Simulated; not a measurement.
Input

```
crystal:
  lattice:
    - [2.72552825208, 2.72552825208, 0.0]
    - [-2.72552825208, 2.72552825208, 0.0]
    - [0.0, 2.72552825208, 2.74744204707]
  atoms:
    - { symbol: Al, position: [0.0, 0.0, 0.0] }
    - { symbol: P, position: [0.75, 0.25, 0.5] }
kpoints:
  mp_grid: { grid: [8, 8, 8] }
scf:
  occupations: { method: fixed }
hamiltonian:
  xc: r2scan
  pseudopotentials: { kind: paw }
relax:
  f_tol: 0.002
  max_steps: 80
  cell: { fix: [a, b, gamma] }
output:
  forces: true
  stress: true
  write_density: true
  write_potential: true
  elf: true
  volumetric_format: npy
```

Run with:

```sh
dft run input.yaml --threads 1 --pin off --max-ram 3072MiB --backend cpu --events-out ev --progress --plain --runs-dir out
```

Below, planes, directions and counts refer to the conventional cell (a = 3.85 Å, b = 3.85 Å, c = 5.50 Å, α = 90.00°, β = 90.00°, γ = 90.00°).

The fields are those of the relaxed geometry.

Space group I-4m2; changed on purpose from its base cell (in-plane strain -0.005, out-of-plane length and atoms relaxed by PAW).

Theory: DFT, r2SCAN, PAW with the program's default frozen-core files, scalar-relativistic; relaxation of cell and atoms.

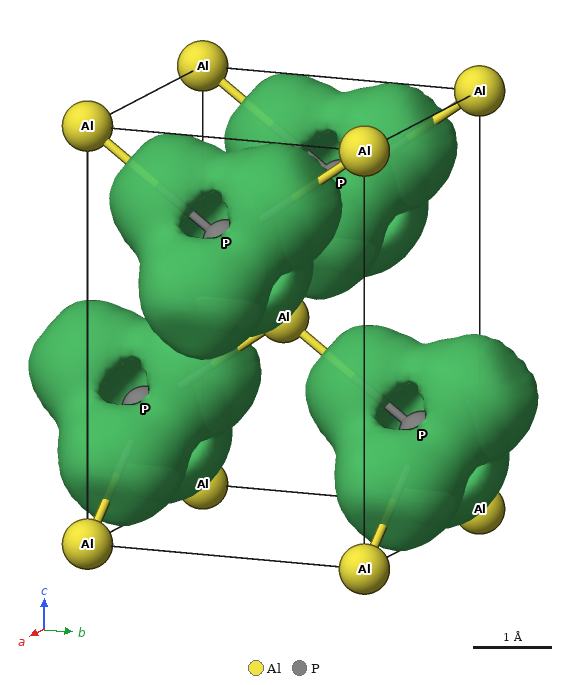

AlP. Isosurface of the ELF at 0.75 (green), seen slightly off an axis. Core shells and regions of very low density are left out. Sticks mark near contacts.

In a PAW calculation such maps are meaningful between the atoms, not at the nuclei.

Describe the localisation domains.

The ELF exceeds this value in two regions on P in which the atom's valence shell and bonds are merged, counted in one cell of 4 atoms. Any copies at cell faces, edges or corners count once.

Values along some short contacts:
Al–P (2.37 Å): the ELF peaks at about 0.95 between the atoms, as expected for a covalent bond.

Does the calculation make it a metal, or give it a gap?

It is gapped, with a Kohn–Sham gap of 1.9 eV at the computed k-points (the band edges may lie off the mesh, which would make the gap smaller).

Time and hardware: the r2SCAN relaxation behind this (2 atoms in its input) took 9.9 s (wall time) on one thread of Intel Xeon 6975P-C (Granite Rapids), with a peak memory of 0.51 GiB. The host was shared with other jobs. The program was a development build.
